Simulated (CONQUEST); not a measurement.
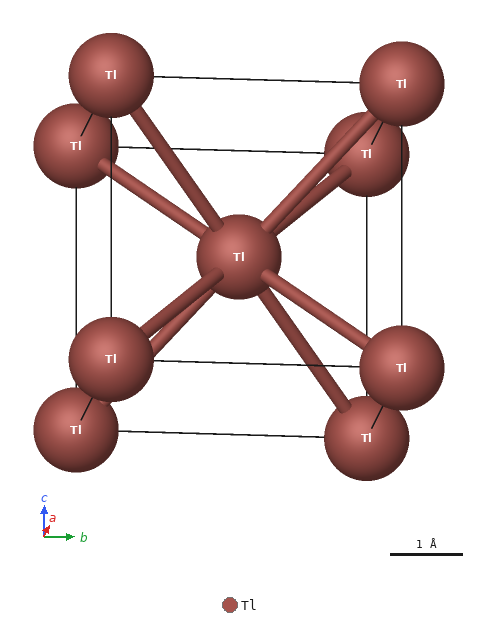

*The structure (ball-and-stick view of the cell of the calculation, seen at an oblique angle).*

Near neighbours in the crystal (not all of them lie inside the picture): Tl has 8 Tl at 3.55 Å.

## Run report: Tl, band-structure run

Tl (Im-3m, 2 atoms in the cell), computed with Kohn-Sham DFT of a periodic cell, PBE, PseudoDojo NC PBE, spin-polarised (CONQUEST 1.3).

The structure derives from a Materials Project entry. It belongs to a series of runs on one base structure; here: volume scaled by 1.15.

Input
```
IO.Title Tl
IO.Coordinates coords.dat
IO.FractionalAtomicCoords F
IO.Iprint 2
IO.Iprint_init 1
General.NumberOfSpecies 2
General.PseudopotentialType hamann
AtomMove.TypeOfRun static
AtomMove.FullStress T
Grid.GridCutoff 120
DM.SolutionMethod diagon
Diag.MPMesh F
Diag.kT 0.00183747
minE.SCTolerance 1e-6
Diag.SmearingType 1
Diag.MPOrder 1
SC.MaxIters 100
Spin.SpinPolarised T
Spin.FixSpin F
SC.LinearMixingFactor 0.3
SC.MaxPulay 8
minE.SelfConsistent F
General.LoadRho T
Diag.KspaceLines T
Diag.NumKptLines 6
Diag.NumKpts 10
IO.writeDOS T
%block ChemicalSpeciesLabel
1 204.380 Tl_1
2 204.380 Tl_2
%endblock
%block Tl_1
Atom.SpinNeUp 6.7500
Atom.SpinNeDn 6.2500
%endblock
%block Tl_2
Atom.SpinNeUp 6.2500
Atom.SpinNeDn 6.7500
%endblock
%block Diag.KpointLines
0.000000 0.000000 0.000000
0.000000 0.500000 0.000000
0.000000 0.500000 0.000000
0.500000 0.500000 0.000000
0.500000 0.500000 0.000000
0.000000 0.000000 0.000000
0.000000 0.000000 0.000000
0.500000 0.500000 0.500000
0.500000 0.500000 0.500000
0.000000 0.500000 0.000000
0.500000 0.500000 0.000000
0.500000 0.500000 0.500000
%endblock
```

Launched with:
```bash
Conquest (self-consistent run, then this one in the same folder)
```

What the program printed
```
Simulation cell dimensions:     7.7451 a0 x     7.7451 a0 x     7.7451 a0

      Atomic coordinates (a0)
         Atom         X         Y         Z  Species
            1    0.0000    0.0000    0.0000        1
            2    3.8726    3.8726    3.8726        2
    Using
        This calculation includes non-local pseudopotentials,
         with a maximum core radius of      8.39869461

    Job title: Tl
    Job to be run: static calculation

    Ground state search:
      Support functions represented with PAO basis
      1:1 PAO to SF mapping
      Spin-polarised electrons; population difference free
      Solving for the K matrix using diagonalisation
      Using order  1 Methfessel-Paxton smearing

    Integration grid size:     40 x   40 x   40

    Integration grid spacing:  0.194 a0 x 0.194 a0 x 0.194 a0

    Number of species:  2
    --------------------------------------------------------
    |   #  mass (au)  Charge (e)  SF Rad (a0)  NSF  Label  |
    --------------------------------------------------------
    |   1    204.380      13.000        8.713    9  Tl_1   |
    |   2    204.380      13.000        8.713    9  Tl_2   |
    --------------------------------------------------------

    The functional used will be GGA PBE96

           radial cut-off to be used is taken to be max PAO cut-off radius for this species:    8.398695

           greatest ang. mom. for making density from PAOs:  2

           radial cut-off to be used is taken to be max PAO cut-off radius for this species:    8.398695

           greatest ang. mom. for making density from PAOs:  2
    Minimum blocs/proc is     1000. Maximum blocs/proc is     1000
    set_atom_dens: In set_atomic_density, electrons (spin=1):      13.000000000000
    set_atom_dens: In set_atomic_density, electrons (spin=2):      13.000000000000
 matrix_size & matrix_size_padH =           18          18

    Screened ion int: energy:     -91.505845704897 Ha

          Harris-Foulkes Energy            :      -121.559549659059883 Ha
          GroundState Energy (kT --> 0)    :      -121.559565599961047 Ha
          Free Energy (E-TS)               :      -121.559573570411629 Ha
          DFT Total Energy                 :      -121.507875607447943 Ha
          Total number of electrons        :        26.000052568274953
          Number of electrons spin up      :        13.000026284137455
          Number of electrons spin down    :        13.000026284137499
          Spin polarisation (NeUP - NeDN)  :        -0.000000000000044
      | Number of electrons (u/d)=        13.000026       13.000026
      |* band energy as 2Tr[K.H] =       -12.802457600819707 Ha
      |  screened ion-ion energy =       -91.505845704896942 Ha
      |  Ha correction           =         0.401533399034727 Ha
      |  XC correction           =       -17.652779752377960 Ha
      | GS Energy with kT -> 0   =      -121.559565599961047 Ha
      | Free Energy as E-TS      =      -121.559573570411629 Ha
      |* Harris-Foulkes energy   =      -121.559549659059883 Ha
      |* DFT total energy        =      -121.507875607447943 Ha
      |  estimated accuracy      =        -0.051674051611940 Ha
    get_E_and_F: Change in energy during last step of electronic optimisation:  0.00000E+00

    BIBLIOGRAPHY: Please consider citing the following references in the conquest.bib file

    CONQUEST:         Bowler2002pt, Miyazaki2004, Nakata2020
    Basis:            Bowler2019
    DM:               Bowler:2006xr
    Pseudopotentials: Hamann2013, Bowler2019
    XC functional:    Perdew1996
```

Results in brief

- outcome: converged
- space group (tolerance 0.01 Å): Im-3m (229)
- electrons treated: 26
- Fermi energy of the self-consistent step: −3.928 eV
- gap on the band path: 0.00 eV
- net moment of the cell: 0.00 μB
- hardware: 1 thread of AMD EPYC (Zen 4), 16 GiB of memory available, shared host
- wall time: 3.1 s
- peak memory: 0.24 GiB

Remarks

Points of doubt noted for this run: small atomic basis. Spin–orbit coupling is left out, which matters for Tl.
